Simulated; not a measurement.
# K2Au3: from the listed structure to its properties, part 2 of 4

The task, for K2Au3: relax cell and atoms, compute bands, density of states and charges and compare with the cell as listed.

DFT PBE, scalar-relativistic, plane waves, PAW. The steps go on from the part before.

## 3. Full relaxation

The input, input.yaml:

```yaml
crystal:
  lattice:
    - [-2.4375, 2.7727, 5.002]
    - [2.4375, -2.7727, 5.002]
    - [2.4375, 2.7727, -5.002]
  atoms:
    - { symbol: K, position: [0.697, 0.197, 0.5] }
    - { symbol: K, position: [0.303, 0.803, 0.5] }
    - { symbol: Au, position: [0.0, 0.0, 0.0] }
    - { symbol: Au, position: [0.2536, 0.5, 0.7536] }
    - { symbol: Au, position: [0.7464, 0.5, 0.2464] }
basis:
  ecutwfc: 420
kpoints:
  mp_grid: { grid: [10, 10, 10] }
hamiltonian:
  xc: pbe
scf:
  occupations: { method: gaussian, width: 0.1 }
output:
  forces: true
  stress: true
  eigenvalues: true
relax:
  adjacent_minimum: "off"
  f_tol: 0.005
  max_steps: 80
  cell: { stress_tol: 0.05 }
```

Command:

```console
$ dft run input.yaml --threads 1 --pin off --max-ram 2560MiB --backend cpu --events-out ev --progress --plain --runs-dir out
```

Output:

```text
Warning: RAYON_NUM_THREADS=1 ignored (pool sized by the plan → 1); use --threads N
Engine: dft, aarch64-unknown-linux-gnu
Pseudopotentials: kind: paw
Pseudopotential: K, paw, valence charge 9, recommended cutoff 420 eV (normal), K.paw
Pseudopotential: Au, paw, valence charge 19, recommended cutoff 420 eV (normal), Au.paw
Functional definition: PBE
  parameter kappa = 0.804
  parameter beta = 0.06672455060314922
  exchange = pbe_x(kappa = kappa, mu = beta*pi^2/3)
  correlation = pbe_c(beta = beta)
Crystal: 5 atoms, lattice volume = 135.223 Å³
Basis set: ecut = 420 eV, 2653 PW (Γ), exchange–correlation on 90×90×90 points (8 copies of the dense FFT grid, shifted against one another)
Bands: 45, of which v1, the nominal top of the filled ones, is band 38 counted from 1 (37 counted from 0)
Symmetry: 8 space group operations
Space group: Immm (ITA 71), of the structure as read, at distance tolerance 5.1e-5 Å
k-points: 171 of 1000
Non-local potential: K, projectors of the file, l = 0: 3, l = 1: 2, l = 2: 2
Non-local potential: Au, projectors of the file, l = 0: 3, l = 1: 2, l = 2: 2, l = 3: 1
PAW form: soft (Blöchl's): semilocal exchange-correlation on the pseudo side does not see the compensation charge
PAW one-centre angular grid: K, 110 points (default); XC on 64 Gauss nodes
PAW one-centre angular grid: Au, 590 points (default); XC on 64 Gauss nodes
Initial density: superposition of atomic densities (neutral atoms: chi_scale 0, normalization atom), corrected by the library's trained network
Initial wavefunctions: pseudopotential atomic-orbital guess
Functional: x = pbe(κ = 0.804, μ = 0.2195149727645171), c = pbe(β = 0.06672455060314922)
SCF iter   1: F=—  HF=-42525.253074 eV  |F-HF|=—  |Δ(HF+E_count)|=         —  Δρ=1.58e-3  dr2=3.78e-3  ethr=1.77e-3  ⟨swp⟩=8.5  Hψ=31786  notcnv=0  defer=7
preconditioner: auto → Kerker (q_TF=auto, 2.473 Å⁻¹)  [metal: Δε(μ)=0.031 eV  Ē_g=9.822 eV  σ=0.100 eV  W_gap=0.17  n_scr=32 (ndim 8)  ℏωp=21.9 eV  f_vac=0.103  D(μ)=0.67/eV (n_scr^D=0)]
SCF iter   2: F=—  HF=-42525.254643 eV  |F-HF|=—  |Δ(HF+E_count)|=   1.57e-3  Δρ=9.11e-4  dr2=1.77e-3  ethr=5.04e-6  ⟨swp⟩=2.5  Hψ=13451  notcnv=0  defer=7
SCF iter   3: F=—  HF=-42525.254397 eV  |F-HF|=—  |Δ(HF+E_count)|=   2.46e-4  Δρ=3.45e-4  dr2=2.96e-4  ethr=2.36e-6  ⟨swp⟩=2.0  Hψ=10751  notcnv=0  defer=7
SCF iter   4: F=—  HF=-42525.254338 eV  |F-HF|=—  |Δ(HF+E_count)|=   5.88e-5  Δρ=1.55e-4  dr2=1.14e-4  ethr=3.95e-7  ⟨swp⟩=2.0  Hψ=11489  notcnv=0  defer=7
SCF iter   5: F=—  HF=-42525.254309 eV  |F-HF|=—  |Δ(HF+E_count)|=   2.98e-5  Δρ=6.54e-5  dr2=1.58e-5  ethr=1.52e-7  ⟨swp⟩=2.2  Hψ=10454  notcnv=0  defer=7
SCF iter   6: F=—  HF=-42525.254457 eV  |F-HF|=—  |Δ(HF+E_count)|=   1.49e-4  Δρ=2.98e-5  dr2=1.85e-6  ethr=2.11e-8  ⟨swp⟩=2.0  Hψ=11253  notcnv=0  defer=7
SCF iter   7: F=—  HF=-42525.254459 eV  |F-HF|=—  |Δ(HF+E_count)|=   1.29e-6  Δρ=7.77e-6  dr2=1.00e-7  ethr=1.33e-10  ⟨swp⟩=7.9  Hψ=38394  notcnv=0
SCF iter   8: F=-42525.254459 eV  HF=-42525.254459 eV  |F-HF|=3.51e-9  |Δ(HF+E_count)|=   1.57e-7  Δρ=2.71e-6  dr2=1.13e-8  ethr=1.33e-10  ⟨swp⟩=5.0  Hψ=27474  notcnv=0
SCF 1 converged in 8 iterations: F = -42525.254459 eV  dr2 = 1.13e-8
relax step   1: F+E_penalty+E_count = -42525.25445873 eV  Δ(F+E_penalty+E_count) = +0.000e0 eV  max|allowed force component| = 1.267e-1 eV/Å  Δτ_max = 0.0000 Å  P = +1.560 GPa  Ω = 135.223 Å³  (8 SCF iters, dr2 threshold 1.00e-7 eV, accepted)
Crystal: 5 atoms, lattice volume = 140.223 Å³
Basis set: ecut = 420 eV, 2773 PW (Γ), exchange–correlation on 90×90×90 points (8 copies of the dense FFT grid, shifted against one another)
Initial density: handed on by an earlier stage of this run
Initial wavefunctions: those handed on with the density
iter 1 solved again at ethr=6.19e-5 eV; its pass at ethr=3.10e-3 eV (dr2=4.64e-2 eV) is discarded
SCF iter   1: F=—  HF=-42525.293435 eV  |F-HF|=—  |Δ(HF+E_count)|=         —  Δρ=3.83e-3  dr2=4.68e-2  ethr=6.19e-5  ⟨swp⟩=1.0  Hψ=41514  notcnv=0
preconditioner: auto → Kerker (q_TF=auto, 2.458 Å⁻¹)  [metal: Δε(μ)=0.010 eV  Ē_g=9.774 eV  σ=0.100 eV  W_gap=0.05  n_scr=32 (ndim 8)  ℏωp=21.5 eV  f_vac=0.110  D(μ)=0.86/eV (n_scr^D=0)]
SCF iter   2: F=—  HF=-42525.284286 eV  |F-HF|=—  |Δ(HF+E_count)|=   9.15e-3  Δρ=1.81e-3  dr2=1.35e-2  ethr=6.19e-5  ⟨swp⟩=1.2  Hψ=8239  notcnv=0
SCF iter   3: F=—  HF=-42525.280770 eV  |F-HF|=—  |Δ(HF+E_count)|=   3.52e-3  Δρ=6.93e-4  dr2=2.53e-3  ethr=1.80e-5  ⟨swp⟩=2.0  Hψ=9446  notcnv=0
SCF iter   4: F=—  HF=-42525.279841 eV  |F-HF|=—  |Δ(HF+E_count)|=   9.29e-4  Δρ=2.77e-4  dr2=2.97e-4  ethr=3.37e-6  ⟨swp⟩=2.0  Hψ=10361  notcnv=0
SCF iter   5: F=—  HF=-42525.279902 eV  |F-HF|=—  |Δ(HF+E_count)|=   6.16e-5  Δρ=9.54e-5  dr2=1.70e-5  ethr=3.96e-7  ⟨swp⟩=2.0  Hψ=10648  notcnv=0
SCF iter   6: F=—  HF=-42525.279911 eV  |F-HF|=—  |Δ(HF+E_count)|=   8.65e-6  Δρ=3.57e-5  dr2=2.88e-6  ethr=2.27e-8  ⟨swp⟩=2.0  Hψ=10949  notcnv=0
SCF iter   7: F=—  HF=-42525.279912 eV  |F-HF|=—  |Δ(HF+E_count)|=   9.12e-7  Δρ=1.59e-5  dr2=6.61e-7  ethr=6.67e-10  ⟨swp⟩=7.3  Hψ=32090  notcnv=0
SCF iter   8: F=-42525.279912 eV  HF=-42525.279912 eV  |F-HF|=6.30e-8  |Δ(HF+E_count)|=   2.15e-7  Δρ=8.07e-6  dr2=1.92e-7  ethr=6.67e-10  ⟨swp⟩=5.0  Hψ=27979  notcnv=0
SCF 2 converged in 8 iterations: F = -42525.279912 eV  dr2 = 1.92e-7
relax step   2: F+E_penalty+E_count = -42525.27991194 eV  Δ(F+E_penalty+E_count) = -2.545e-2 eV  max|allowed force component| = 7.566e-2 eV/Å  Δτ_max = 0.0094 Å  P = +0.034 GPa  Ω = 140.223 Å³  energy of the carried Pulay correction = -7.372e-4 eV  (8 SCF iters, dr2 threshold 5.00e-7 eV, accepted)
Crystal: 5 atoms, lattice volume = 140.910 Å³
Basis set: ecut = 420 eV, 2781 PW (Γ), exchange–correlation on 90×90×90 points (8 copies of the dense FFT grid, shifted against one another)
iter 1 solved again at ethr=3.25e-6 eV; its pass at ethr=3.10e-3 eV (dr2=2.43e-3 eV) is discarded
SCF iter   1: F=—  HF=-42525.283928 eV  |F-HF|=—  |Δ(HF+E_count)|=         —  Δρ=9.79e-4  dr2=2.40e-3  ethr=3.25e-6  ⟨swp⟩=2.0  Hψ=39920  notcnv=0
preconditioner: auto → Kerker (q_TF=auto, 2.456 Å⁻¹)  [metal: Δε(μ)=0.024 eV  Ē_g=9.715 eV  σ=0.100 eV  W_gap=0.13  n_scr=32 (ndim 8)  ℏωp=21.4 eV  f_vac=0.113  D(μ)=0.74/eV (n_scr^D=0)]
SCF iter   2: F=—  HF=-42525.283435 eV  |F-HF|=—  |Δ(HF+E_count)|=   4.93e-4  Δρ=5.21e-4  dr2=8.72e-4  ethr=3.19e-6  ⟨swp⟩=1.1  Hψ=8055  notcnv=0
SCF iter   3: F=—  HF=-42525.283180 eV  |F-HF|=—  |Δ(HF+E_count)|=   2.55e-4  Δρ=1.24e-4  dr2=8.17e-5  ethr=1.16e-6  ⟨swp⟩=2.1  Hψ=11646  notcnv=0
SCF iter   4: F=—  HF=-42525.283313 eV  |F-HF|=—  |Δ(HF+E_count)|=   1.34e-4  Δρ=6.54e-5  dr2=2.25e-5  ethr=1.09e-7  ⟨swp⟩=1.3  Hψ=7766  notcnv=0
SCF iter   5: F=—  HF=-42525.283309 eV  |F-HF|=—  |Δ(HF+E_count)|=   4.64e-6  Δρ=2.59e-5  dr2=2.12e-6  ethr=2.99e-8  ⟨swp⟩=2.0  Hψ=11378  notcnv=0
SCF iter   6: F=-42525.283309 eV  HF=-42525.283309 eV  |F-HF|=2.37e-8  |Δ(HF+E_count)|=   2.52e-7  Δρ=1.23e-5  dr2=3.63e-7  ethr=6.00e-10  ⟨swp⟩=7.0  Hψ=32132  notcnv=0
SCF 3 converged in 6 iterations: F = -42525.283309 eV  dr2 = 3.63e-7
relax step   3: F+E_penalty+E_count = -42525.28330899 eV  Δ(F+E_penalty+E_count) = -3.397e-3 eV  max|allowed force component| = 1.752e-2 eV/Å  Δτ_max = 0.0108 Å  P = +0.000 GPa  Ω = 140.910 Å³  energy of the carried Pulay correction = -8.363e-4 eV  (6 SCF iters, dr2 threshold 4.50e-7 eV, accepted)
Crystal: 5 atoms, lattice volume = 141.274 Å³
Basis set: ecut = 420 eV, 2789 PW (Γ), exchange–correlation on 90×90×90 points (8 copies of the dense FFT grid, shifted against one another)
iter 1 solved again at ethr=9.05e-7 eV; its pass at ethr=3.10e-3 eV (dr2=6.79e-4 eV) is discarded
SCF iter   1: F=—  HF=-42525.283955 eV  |F-HF|=—  |Δ(HF+E_count)|=         —  Δρ=5.23e-4  dr2=6.69e-4  ethr=9.05e-7  ⟨swp⟩=2.2  Hψ=38274  notcnv=0
preconditioner: auto → Kerker (q_TF=auto, 2.455 Å⁻¹)  [metal: Δε(μ)=0.041 eV  Ē_g=9.710 eV  σ=0.100 eV  W_gap=0.22  n_scr=34 (ndim 8)  ℏωp=21.4 eV  f_vac=0.116  D(μ)=0.72/eV (n_scr^D=0)]
SCF iter   2: F=—  HF=-42525.283820 eV  |F-HF|=—  |Δ(HF+E_count)|=   1.34e-4  Δρ=2.83e-4  dr2=2.59e-4  ethr=8.92e-7  ⟨swp⟩=1.9  Hψ=8184  notcnv=0
SCF iter   3: F=—  HF=-42525.283742 eV  |F-HF|=—  |Δ(HF+E_count)|=   7.86e-5  Δρ=7.78e-5  dr2=3.47e-5  ethr=3.46e-7  ⟨swp⟩=2.0  Hψ=11395  notcnv=0
SCF iter   4: F=—  HF=-42525.283874 eV  |F-HF|=—  |Δ(HF+E_count)|=   1.32e-4  Δρ=4.15e-5  dr2=7.51e-6  ethr=4.62e-8  ⟨swp⟩=2.3  Hψ=10985  notcnv=0
SCF iter   5: F=—  HF=-42525.283873 eV  |F-HF|=—  |Δ(HF+E_count)|=   9.22e-7  Δρ=1.81e-5  dr2=8.62e-7  ethr=1.00e-8  ⟨swp⟩=2.0  Hψ=11696  notcnv=0
SCF iter   6: F=—  HF=-42525.283873 eV  |F-HF|=—  |Δ(HF+E_count)|=   7.52e-8  Δρ=6.83e-6  dr2=1.35e-7  ethr=1.15e-9  ⟨swp⟩=2.0  Hψ=12488  notcnv=0
SCF iter   7: F=-42525.283873 eV  HF=-42525.283873 eV  |F-HF|=7.38e-9  |Δ(HF+E_count)|=   3.67e-8  Δρ=2.89e-6  dr2=2.20e-8  ethr=9.40e-11  ⟨swp⟩=5.0  Hψ=27286  notcnv=0
SCF 4 converged in 7 iterations: F = -42525.283873 eV  dr2 = 2.20e-8
relax step   4: F+E_penalty+E_count = -42525.28387277 eV  Δ(F+E_penalty+E_count) = -5.638e-4 eV  max|allowed force component| = 1.355e-2 eV/Å  Δτ_max = 0.0071 Å  P = +0.037 GPa  Ω = 141.274 Å³  energy of the carried Pulay correction = -8.887e-4 eV  (7 SCF iters, dr2 threshold 7.05e-8 eV, accepted)
Crystal: 5 atoms, lattice volume = 141.337 Å³
Basis set: ecut = 420 eV, 2793 PW (Γ), exchange–correlation on 90×90×90 points (8 copies of the dense FFT grid, shifted against one another)
iter 1 solved again at ethr=9.11e-8 eV; its pass at ethr=3.10e-3 eV (dr2=6.83e-5 eV) is discarded
SCF iter   1: F=—  HF=-42525.283803 eV  |F-HF|=—  |Δ(HF+E_count)|=         —  Δρ=1.43e-4  dr2=3.56e-5  ethr=9.11e-8  ⟨swp⟩=2.2  Hψ=34424  notcnv=0
preconditioner: auto → Kerker (q_TF=auto, 2.455 Å⁻¹)  [metal: Δε(μ)=0.043 eV  Ē_g=9.706 eV  σ=0.100 eV  W_gap=0.24  n_scr=34 (ndim 8)  ℏωp=21.4 eV  f_vac=0.117  D(μ)=0.73/eV (n_scr^D=0)]
SCF iter   2: F=—  HF=-42525.283798 eV  |F-HF|=—  |Δ(HF+E_count)|=   4.79e-6  Δρ=7.29e-5  dr2=9.83e-6  ethr=4.74e-8  ⟨swp⟩=2.4  Hψ=11374  notcnv=0
SCF iter   3: F=—  HF=-42525.283935 eV  |F-HF|=—  |Δ(HF+E_count)|=   1.37e-4  Δρ=1.25e-5  dr2=6.62e-7  ethr=1.31e-8  ⟨swp⟩=2.1  Hψ=11454  notcnv=0
SCF iter   4: F=—  HF=-42525.283935 eV  |F-HF|=—  |Δ(HF+E_count)|=   1.67e-7  Δρ=5.82e-6  dr2=1.43e-7  ethr=8.82e-10  ⟨swp⟩=2.1  Hψ=10048  notcnv=0
SCF iter   5: F=-42525.283935 eV  HF=-42525.283935 eV  |F-HF|=6.32e-9  |Δ(HF+E_count)|=   4.49e-8  Δρ=2.51e-6  dr2=2.22e-8  ethr=3.05e-11  ⟨swp⟩=3.0  Hψ=30488  notcnv=0
SCF 5 converged in 5 iterations: F = -42525.283935 eV  dr2 = 2.22e-8
relax step   5: F+E_penalty+E_count = -42525.28393524 eV  Δ(F+E_penalty+E_count) = -6.247e-5 eV  max|allowed force component| = 1.887e-3 eV/Å  Δτ_max = 0.0011 Å  P = -0.000 GPa  Ω = 141.337 Å³  energy of the carried Pulay correction = -8.978e-4 eV  (5 SCF iters, dr2 threshold 2.29e-8 eV, accepted)
Initial wavefunctions: pseudopotential atomic-orbital guess (no wavefunctions were taken with the density)
iter 1 solved again at ethr=2.75e-7 eV; its pass at ethr=3.10e-3 eV (dr2=2.07e-4 eV) is discarded
SCF iter   1: F=—  HF=-42525.283392 eV  |F-HF|=—  |Δ(HF+E_count)|=         —  Δρ=1.94e-4  dr2=2.36e-6  ethr=2.75e-7  ⟨swp⟩=3.0  Hψ=49097  notcnv=0
preconditioner: auto → Kerker (q_TF=auto, 2.455 Å⁻¹)  [metal: Δε(μ)=0.045 eV  Ē_g=9.706 eV  σ=0.100 eV  W_gap=0.24  n_scr=34 (ndim 8)  ℏωp=21.4 eV  f_vac=0.117  D(μ)=0.73/eV (n_scr^D=0)]
SCF iter   2: F=—  HF=-42525.284395 eV  |F-HF|=—  |Δ(HF+E_count)|=   1.00e-3  Δρ=9.88e-5  dr2=5.79e-7  ethr=3.15e-9  ⟨swp⟩=2.0  Hψ=11692  notcnv=0
SCF iter   3: F=—  HF=-42525.284721 eV  |F-HF|=—  |Δ(HF+E_count)|=   3.26e-4  Δρ=5.05e-6  dr2=4.27e-9  ethr=7.71e-10  ⟨swp⟩=2.0  Hψ=14081  notcnv=0
SCF iter   4: F=—  HF=-42525.284722 eV  |F-HF|=—  |Δ(HF+E_count)|=   7.54e-7  Δρ=7.26e-7  dr2=1.41e-9  ethr=5.69e-12  ⟨swp⟩=2.0  Hψ=11695  notcnv=0
SCF iter   5: F=—  HF=-42525.284722 eV  |F-HF|=—  |Δ(HF+E_count)|=  3.93e-10  Δρ=2.96e-7  dr2=3.13e-10  ethr=1.88e-12  ⟨swp⟩=2.1  Hψ=11273  notcnv=0
SCF iter   6: F=—  HF=-42525.284722 eV  |F-HF|=—  |Δ(HF+E_count)|=  2.91e-11  Δρ=1.16e-7  dr2=5.57e-11  ethr=1.00e-12  ⟨swp⟩=1.3  Hψ=7760  notcnv=0
SCF iter   7: F=-42525.284722 eV  HF=-42525.284722 eV  |F-HF|=1.46e-11  |Δ(HF+E_count)|=  2.91e-11  Δρ=4.76e-8  dr2=5.31e-12  ethr=1.00e-12  ⟨swp⟩=4.6  Hψ=25439  notcnv=0
SCF 6 converged in 7 iterations: F = -42525.284722 eV  dr2 = 5.31e-12
relax step   6: F+E_penalty+E_count = -42525.28472192 eV  Δ(F+E_penalty+E_count) = -7.867e-4 eV  max|allowed force component| = 1.836e-3 eV/Å  Δτ_max = 0.0000 Å  P = -0.005 GPa  Ω = 141.337 Å³  stress off target by 9.27e-3 GPa  SCF on the basis re-selected at this cell (its energy is not comparable with the rows above)  (7 SCF iters)
basis re-selected at this cell: Δ(F+E_penalty+E_count) = -7.867e-4 eV, ΔP = -0.005 GPa vs the last step (what re-selecting the basis moved, of the pressure what is left beyond the Pulay correction that the steps carried, after the strain that the cell walked since its last selection, with what the two solves' SCF thresholds leave and, on support functions, any second-order correction that the steps lacked; it is no measure of the basis error at this ecutwfc). This SCF's stress stands 9.27e-3 GPa from its target on what of the cell is left free (relax.cell.stress_tol is 5.00e-2 GPa) and its largest allowed force component is 1.84e-3 eV/Å (relax.f_tol is 5.00e-3 eV/Å): within both
SCF converged after 7 iterations
Free energy (F): -42525.284722 eV
Harris-Foulkes:  -42525.284722 eV  (|F-HF|=1.46e-11)
Internal energy: -42525.281090 eV  (E = F + TS)
E sigma→0 (E₀):  -42525.282906 eV
Entropy (-TS):   -0.003632 eV (-0.726 meV/atom)
Fermi energy:    9.391568 eV
--- Per-component energies (eV) ---
  E_band       = -1366.700293
  E_kinetic    = 2325.026766
  E_local      = -10275.794068  (includes V_loc(G=0)·N_el)
  E_nonlocal   = 244.785678
  E_hartree    = 4319.307658
  E_xc         = -954.554818
  E_vxc        = -1155.254736  (∫ρ·V_xc dr)
  E_paw        = -30683.633342  (= ΣΔE_a)
  E_vpaw       = -1144.083556  (= ΣTr[D̂ρ^β])
  E_aug_tail   = 0.004294  (compensation charges beyond the density's cutoff)
  E_ewald      = -7500.423259
  E_smearing   = -0.003632  (= −TS)
  E_closure    = -0.000000  (closes the sum)
  Σ components = -42525.284722   (vs F -42525.284722, Δ=0.00e0)
--- Forces (eV/Å), atoms counted from 1 ---
  atom   1  K     -0.00000000     0.00000000    -0.00147192
  atom   2  K      0.00000000    -0.00000000     0.00147192
  atom   3  Au    -0.00000000     0.00000000     0.00000000
  atom   4  Au     0.00000000     0.00183559     0.00000000
  atom   5  Au    -0.00000000    -0.00183559     0.00000000
  max |Σ_I F_I| component: 3.25e-18 eV/Å
--- Stress (GPa, compression-positive) ---
       -0.002621      -0.000000      -0.000000
       -0.000000      -0.003834       0.000000
       -0.000000       0.000000      -0.009273
  P = ⅓ Tr σ = -0.0052 GPa (-0.052 kbar)
--- Band table (eV; the first three rows and the last of 171) ---
  k-point 0: bands = ["-95.7541", "-95.7467", "-95.5964", "-47.3215", "-47.2063", "-47.1743", "-47.1581", "-47.1541", "-47.1448", "-47.0439", "-47.0222", "-47.0171", "-21.4806", "-21.4439", "-5.1185", "-5.0590", "-4.9951", "-4.9318", "-4.9223", "-4.9099", "2.5641", "4.1698", "4.6904", "4.7499", "4.9388", "5.1301", "5.1970", "5.7696", "5.8464", "5.8591", "5.9631", "6.2319", "6.2585", "6.6655", "6.8180", "7.2511", "9.8458", "10.5880", "10.6462", "10.8454", "11.6870", "12.5894", "13.3678", "13.8290", "14.2322"]
  k-point 1: bands = ["-95.7539", "-95.7469", "-95.5964", "-47.3181", "-47.2027", "-47.1739", "-47.1585", "-47.1564", "-47.1485", "-47.0459", "-47.0222", "-47.0161", "-21.4791", "-21.4452", "-5.1122", "-5.0537", "-5.0028", "-4.9430", "-4.9249", "-4.9071", "2.6862", "4.2285", "4.6341", "4.7337", "5.0174", "5.0314", "5.1844", "5.7098", "5.8901", "5.9558", "6.0855", "6.2280", "6.2596", "6.6156", "6.7571", "7.1739", "9.1022", "10.3155", "10.7404", "11.6260", "11.7089", "12.7956", "13.2766", "13.6744", "14.3595"]
  k-point 2: bands = ["-95.7534", "-95.7474", "-95.5964", "-47.3078", "-47.1935", "-47.1726", "-47.1625", "-47.1596", "-47.1594", "-47.0513", "-47.0223", "-47.0137", "-21.4749", "-21.4489", "-5.1083", "-5.0336", "-5.0265", "-4.9692", "-4.9235", "-4.9001", "3.0342", "4.3295", "4.5743", "4.7480", "4.8388", "5.1811", "5.3082", "5.5348", "5.9396", "6.1323", "6.2090", "6.2228", "6.2705", "6.4218", "6.6791", "7.0417", "8.2611", "9.5656", "11.1400", "11.4887", "12.5397", "12.9834", "13.0793", "13.4655", "14.6027"]
  k-point 170: bands = ["-95.7541", "-95.7467", "-95.5964", "-47.3215", "-47.2063", "-47.1743", "-47.1581", "-47.1541", "-47.1448", "-47.0439", "-47.0221", "-47.0171", "-21.4742", "-21.4498", "-5.1335", "-5.0668", "-5.0344", "-4.9218", "-4.9104", "-4.8981", "2.7617", "4.2435", "4.6676", "4.8136", "4.9031", "5.2036", "5.5360", "5.7422", "5.8240", "5.8519", "5.9208", "6.0838", "6.2911", "6.6647", "6.8295", "7.2561", "8.1303", "9.2521", "10.9680", "10.9774", "13.0811", "14.0271", "14.6045", "14.8805", "14.9944"]
--- Relaxed structure (5 steps of the walk, 5 accepted, 1 SCFs on fresh bases) ---
  F+E_penalty+E_count = -42525.28472192 eV   max|allowed force component| = 1.836e-3 eV/Å   (the final SCF, on the basis selected at the relaxed cell)
  cell:  # Å, volume = 141.3373 Å³
    - [-2.4815661438950545, 2.7805535770878858, 5.120820699882437]
    - [2.4815661438950545, -2.7805535770878858, 5.120820699882437]
    - [2.4815661438950545, 2.7805535770878858, -5.120820699882437]
  atoms:
    - { symbol: K, position: [0.6942194832340601, 0.19421948323406021, 0.49999999999999994] }
    - { symbol: K, position: [0.3057805167659398, 0.8057805167659398, 0.4999999999999999] }
    - { symbol: Au, position: [3.398390839667259e-21, 3.468059728062404e-20, -3.128220644095642e-20] }
    - { symbol: Au, position: [0.25366915758906433, 0.4999999999999999, 0.7536691575890644] }
    - { symbol: Au, position: [0.7463308424109356, 0.5, 0.24633084241093567] }
```

It took 5.9 min on 1 thread of Arm Neoverse V1, shared host; peak memory 0.92 GiB.

Relaxation path:

```
step  energy from step 1 (eV/cell)  largest force component (eV/Å)  pressure (GPa)  volume (Å³)
   1                        0.0000                          0.1267            1.56       135.22
   2                       -0.0255                          0.0757            0.03       140.22
   3                       -0.0288                          0.0175            0.00       140.91
   4                       -0.0294                          0.0135            0.04       141.27
   5                       -0.0295                          0.0019            0.00       141.34
   6                       -0.0303                          0.0018           -0.01       141.34
```

Step 1 is the start. Step 6 repeats the geometry before it on a plane-wave basis chosen anew for that cell, so its energy need not be comparable with the rows above.

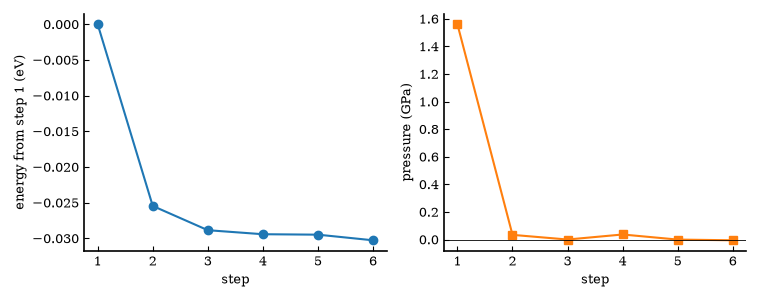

Energy and pressure along the relaxation.

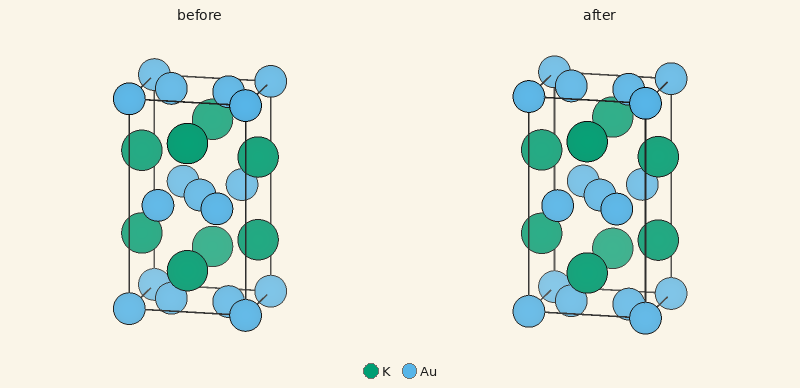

Before and after, at one scale.

Lengths and angles in the start's conventional setting:

|  | before | after | change |
| --- | --- | --- | --- |
| a (Å) | 4.875 | 4.963 | +1.8 % |
| b (Å) | 5.545 | 5.561 | +0.3 % |
| c (Å) | 10.004 | 10.242 | +2.4 % |
| volume (Å³/atom) | 27.04 | 28.27 | +4.5 % |
| shortest distance (Å) | 2.733 | 2.740 | +0.3 % |
| space group (0.01 Å) | Immm | Immm | same |

Forces and stress were held to the start's 8 operations: a distortion of lower symmetry was not tested.

(Part 2 of 4 ends here.)
